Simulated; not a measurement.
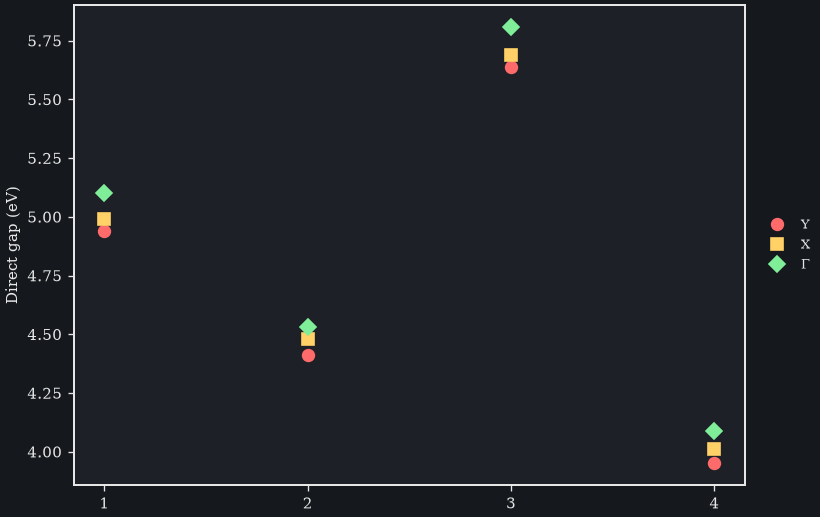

Direct gap at each named k point, by several methods on one cell of CsPb$_{2}$Cl$_{5}$, space group I4/mcm (No. 140), 16 atoms in the primitive cell, relaxed with r2SCAN; a = 8.145 Å, c = 15.021 Å (tetragonal axes). All runs are without spin-orbit coupling and carry no moments. In reduced coordinates of the cell that was run, Y is (−0.147, 0.147, 0.5) and X is (0, 0, 0.5). The smallest gap is indirect or lies off these points.

Q: Which column is which method? They are HSE06, r2SCAN, PBE and PBE0.

A: 1 is HSE06; 2 is r2SCAN; 3 is PBE0; 4 is PBE.

| method | program | Y (eV) | X (eV) | Γ (eV) |
| --- | --- | --- | --- | --- |
| PBE | unnamed code | 3.95 | 4.01 | 4.09 |
| r2SCAN | unnamed code | 4.41 | 4.48 | 4.53 |
| HSE06 | unnamed code | 4.94 | 4.99 | 5.10 |
| PBE0 | unnamed code | 5.64 | 5.69 | 5.81 |

Q: Does PBE0 open these direct gaps by one amount over PBE?

A: The shifts are +1.69 eV at Y, +1.68 eV at X and +1.72 eV at Γ, and at points that aren't plotted +1.72 eV (N), +1.69 eV (P), +1.71 eV (Z) and +1.74 eV (Σ): over the named points that both runs hold, a spread of 0.06 eV on a mean of 1.71 eV, so one shift describes them well.

Settings. PBE: built-in PAW set, 4×4×4 k mesh, 420 eV cutoff, Fermi-Dirac smearing of 0.02 eV. r2SCAN: built-in PAW set, 4×4×4 k mesh, 500 eV cutoff, fixed occupations. HSE06: built-in PAW set, 4×4×4 k mesh, 420 eV cutoff, fixed occupations. PBE0: built-in PAW set, 4×4×4 k mesh, 420 eV cutoff, fixed occupations.

Spin-orbit coupling is left out, which matters for Pb. The cell comes from a database of computed structures, and whether it is the stable form of this composition wasn't checked. r2SCAN, HSE06 and PBE0: the PAW data sets were made with another functional. Over all k points computed the smallest gap is 3.83 eV in PBE, 4.26 eV in r2SCAN, 4.82 eV in HSE06 and 5.52 eV in PBE0, from the valence top at a point off the named ones to the conduction bottom at Z. In reduced coordinates of the cell that was run, N is (0, 0.5, 0), P is (0.25, 0.25, 0.25), Z is (0.5, 0.5, −0.5) and Σ is (−0.324, 0.324, 0.324).

Wall time of the runs with 16 atoms in the input: PBE band structure, 9.3 s; r2SCAN single point, 14 s; PBE0 single point, 6.2 min; HSE06 single point, 6.7 min. They ran on one NVIDIA H100 GPU, with 2 threads of AMD EPYC 7R13 (Zen 3). The times give a sense of scale, and aren't a controlled comparison. The hosts were shared with other jobs. The program was a development build.
